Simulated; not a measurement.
## A series of single points on LiHfSe2

System: LiHfSe2 (P-3m1, 4 atoms in the cell).
Method: Kohn-Sham DFT of a periodic cell, PBE, built-in PAW, no spin polarisation.

The 5 runs differ only in the geometry, by an even scaling of the cell at fixed fractional positions. The structure derives from a Materials Project entry.

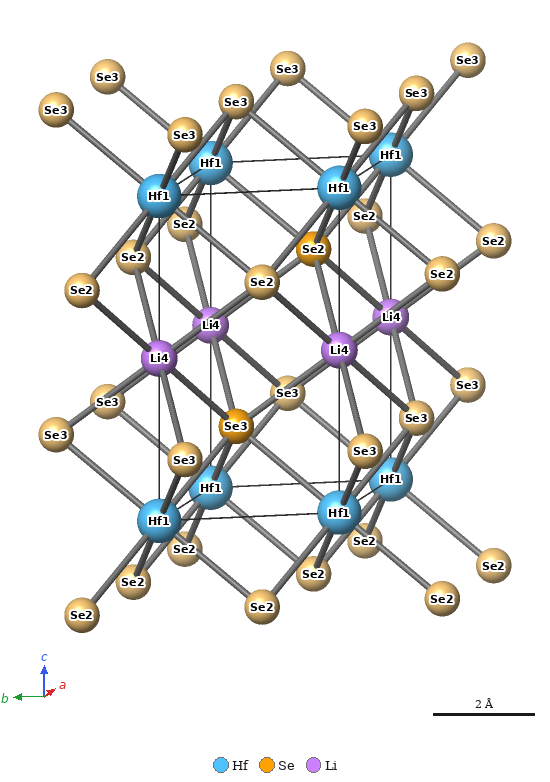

Figure 1. The structure of run 3 (ball-and-stick view of the cell of the calculation, seen at an oblique angle; neighbours outside the cell are drawn fainter; atoms are numbered from 1 in the order of the input).

## Input of run 3
```yaml
crystal:
  lattice:
    - [3.6811044355, 0.0, 0.0]
    - [-1.8405522177, 3.1879299551, 0.0]
    - [0.0, 0.0, 6.5552702603]
  atoms:
    - { symbol: Hf, position: [0.0, 0.0, 0.0] }
    - { symbol: Se, position: [0.6666666667, 0.3333333333, 0.75169661] }
    - { symbol: Se, position: [0.3333333333, 0.6666666667, 0.24830339] }
    - { symbol: Li, position: [0.0, 0.0, 0.5] }
hamiltonian:
  xc: pbe
  pseudopotentials: { kind: paw }
kpoints:
  mp_grid: { grid: [8, 8, 4] }
scf:
  occupations: { method: fermi_dirac, width: 0.05 }
output:
  forces: true
  stress: true
  eigenvalues: true
```

Command:
```bash
dft run input.yaml --threads 2 --pin off --max-ram 5120MiB --backend cpu --events-out ev --progress --plain --runs-dir out
```

Run 2 differs from it as follows:
```diff
-    - [3.6811044355, 0.0, 0.0]
-    - [-1.8405522177, 3.1879299551, 0.0]
-    - [0.0, 0.0, 6.5552702603]
+    - [3.6558906001, 0.0, 0.0]
+    - [-1.8279453, 3.1660941331, 0.0]
+    - [0.0, 0.0, 6.5103697397]
```

## Results, with one run withheld

```csv
run,volume per atom (Å³),"free energy per atom, from the lowest run given (meV)",pressure (GPa)
1,18.447,35.44,7.78
2,18.839,?,?
3,19.232,8.21,3.48
4,20.017,0.00,−0.02
5,20.409,1.91,−1.51
```

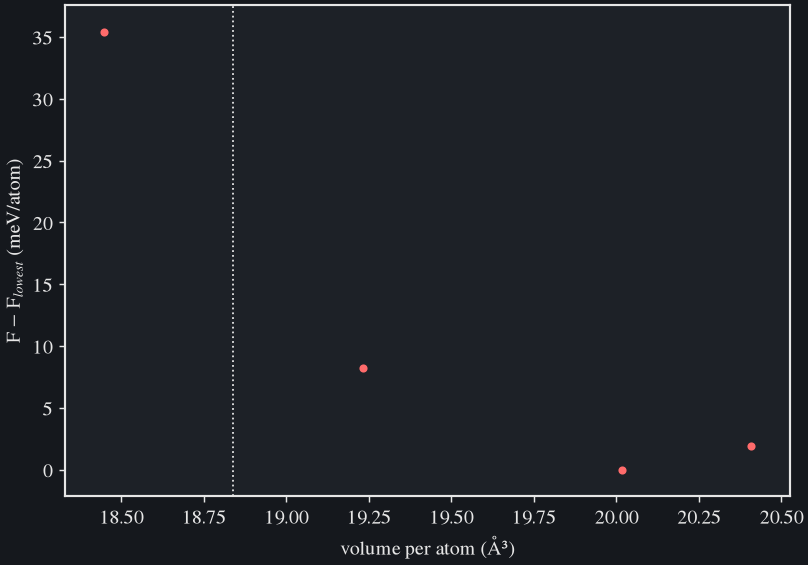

Figure 2. Free energy per atom of the runs given; the dotted line marks run 2.

What should run 2 give?

A quadratic polynomial in V^(−2/3) (the Birch–Murnaghan form), fitted to the 4 runs given, misses them by at most 0.01 meV per atom. With x = V^(−2/3) − 0.13802 Å⁻², it reads F = 3.4247 + 2913.7 x + 6.184e+05 x² (meV per atom). At run 2 it gives 19.23 meV per atom, and the run itself gives 19.19. The slope of the fit gives a pressure −dF/dV of 5.52 GPa there, and the run prints 5.52 GPa. The fit has its minimum at 20.013 Å³ per atom, where V d²F/dV² gives 81 GPa. Cell shape and fractional positions are held, so this is the stiffness under even scaling; the relaxed bulk modulus wasn't computed.

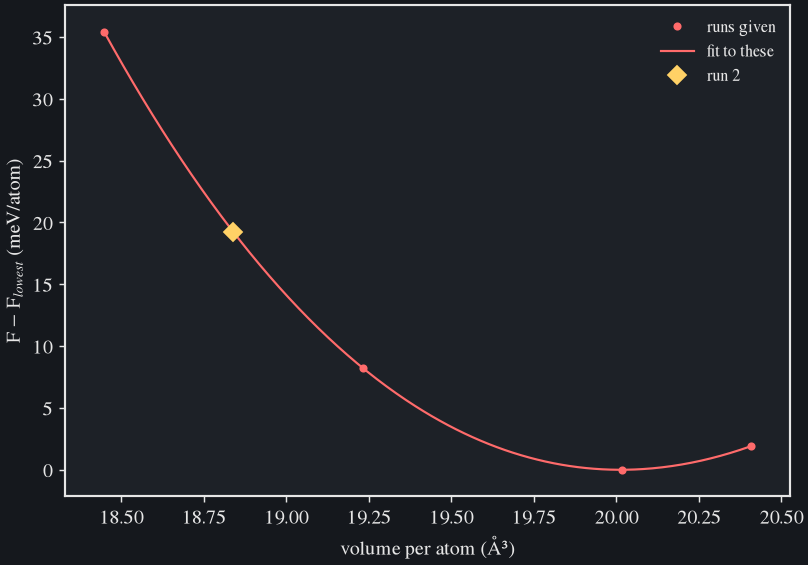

Figure 3. The fit and the withheld run.

## Output, shortened to warnings, some set-up lines, iterations and results (run 2)
```
Basis set: ecut = 420 eV, 1461 PW (Γ), exchange–correlation on 50×50×90 points (8 copies of the dense FFT grid, shifted against one another)
Symmetry: 12 space group operations
k-points: 35 of 256
Initial density: superposition of atomic densities (neutral atoms: chi_scale 0, normalization atom), corrected by the library's trained network
[...]
SCF iter   1: F=—  HF=-26869.299567 eV  |F-HF|=—  |Δ(HF+E_count)|=         —  Δρ=1.18e-3  dr2=9.20e-4  ethr=1.77e-3  ⟨swp⟩=5.7  Hψ=4470  notcnv=0  defer=1
SCF iter   2: F=—  HF=-26869.300607 eV  |F-HF|=—  |Δ(HF+E_count)|=   1.04e-3  Δρ=4.18e-4  dr2=2.75e-4  ethr=1.51e-6  ⟨swp⟩=2.2  Hψ=2656  notcnv=0  defer=1
SCF iter   3: F=—  HF=-26869.300571 eV  |F-HF|=—  |Δ(HF+E_count)|=   3.58e-5  Δρ=1.56e-4  dr2=3.81e-5  ethr=4.51e-7  ⟨swp⟩=2.0  Hψ=1803  notcnv=0  defer=1
SCF iter   4: F=—  HF=-26869.300546 eV  |F-HF|=—  |Δ(HF+E_count)|=   2.54e-5  Δρ=4.44e-5  dr2=3.15e-6  ethr=6.25e-8  ⟨swp⟩=2.0  Hψ=1807  notcnv=0  defer=1
SCF iter   5: F=—  HF=-26869.300546 eV  |F-HF|=—  |Δ(HF+E_count)|=   4.62e-7  Δρ=1.54e-5  dr2=1.77e-7  ethr=5.17e-9  ⟨swp⟩=2.1  Hψ=2067  notcnv=0  defer=1
SCF iter   6: F=-26869.300545 eV  HF=-26869.300546 eV  |F-HF|=6.46e-8  |Δ(HF+E_count)|=   4.77e-8  Δρ=6.74e-6  dr2=5.67e-8  ethr=1.64e-10  ⟨swp⟩=7.0  Hψ=5186  notcnv=0
SCF 1 converged in 6 iterations: F = -26869.300545 eV  dr2 = 5.67e-8
SCF converged after 6 iterations
Free energy (F): -26869.300545 eV
Harris-Foulkes:  -26869.300546 eV  (|F-HF|=6.46e-8)
Internal energy: -26869.287394 eV  (E = F + TS)
E sigma→0 (E₀):  -26869.293970 eV
Entropy (-TS):   -0.013152 eV (-3.288 meV/atom)
Fermi energy:    13.152890 eV
--- Per-component energies (eV) ---
  E_band       = -863.618734
  E_kinetic    = 687.795579
  E_local      = -11874.189834  (includes V_loc(G=0)·N_el)
  E_nonlocal   = -2470.160548
  E_hartree    = 5710.800192
  E_xc         = -522.282636
  E_vxc        = -480.751023  (∫ρ·V_xc dr)
  E_paw        = -10769.581308  (= ΣΔE_a)
  E_vpaw       = 1852.063983  (= ΣTr[D̂ρ^β])
  E_aug_tail   = -0.001195  (compensation charges beyond the density's cutoff)
  E_ewald      = -7631.667644
  E_smearing   = -0.013152  (= −TS)
  E_closure    = -0.000000  (closes the sum)
  Σ components = -26869.300545   (vs F -26869.300545, Δ=0.00e0)
--- Forces (eV/Å), atoms counted from 1 ---
  atom   1  Hf     0.00000000     0.00000000     0.00000000
  atom   2  Se    -0.00000000     0.00000000    -0.62567906
  atom   3  Se     0.00000000    -0.00000000     0.62567906
  atom   4  Li    -0.00000000    -0.00000000     0.00000000
  max |Σ_I F_I| component: 5.78e-19 eV/Å
--- Stress (GPa, compression-positive) ---
        5.036381       0.000000       0.000000
        0.000000       5.036381      -0.000000
        0.000000      -0.000000       6.492516
  P = ⅓ Tr σ = 5.5218 GPa (55.218 kbar)
```

Notes: Spin–orbit coupling is left out, which matters for Hf.

Run times: 5 timed runs behind this (PBE single point; inputs of 4 atoms) took 2.2 to 2.5 s of wall time each (median 2.4 s), on 2 threads of Intel Xeon at 2.6 GHz (Ice Lake). The hosts were shared, so the times are rough. The program was a development build.
